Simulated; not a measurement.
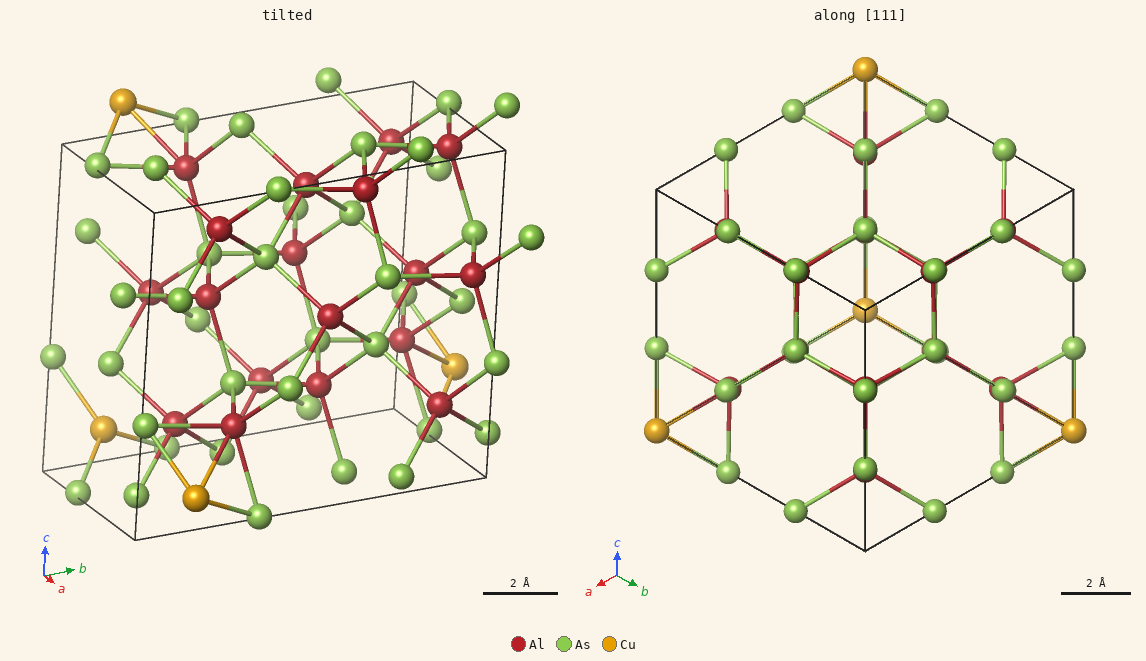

Shown here is a ball-and-stick view of the crystal, taken slightly off an axis and along [111]. Thin lines show the simulation cell, with boundary atoms drawn in all their periodic places. A few atoms beyond the faces are included.

- The structure is one of Al₁₈CuAs₁₈.
- The lattice is rhombohedral (trigonal R) and the space group R3m (No. 160).
- Cell content 18 Al, 1 Cu, 18 As; Z = 1.
- Cu is surrounded by three Al and three As (about 2.5 Å to Al, 2.4 Å to As).
- Counting atoms within bonding range gives coordination numbers of Al 4 to 5 (mean 4.2) and As 4 to 5 (mean 4.2).
- The bonds build a three-dimensional framework.

The structure was taken from a structure listed in the Materials Project, repeated into a supercell with a point defect put in. The atoms were relaxed in a fixed cell with the program, DFT PBE, scalar-relativistic, plane waves, PAW.

The PBE relaxation behind this (37 atoms in its input) took 1.7 min (wall time) on 4 threads of Intel Xeon Platinum 8488C (Sapphire Rapids), with a peak memory of 3.8 GiB. The host was shared with other jobs. The program was a development build.
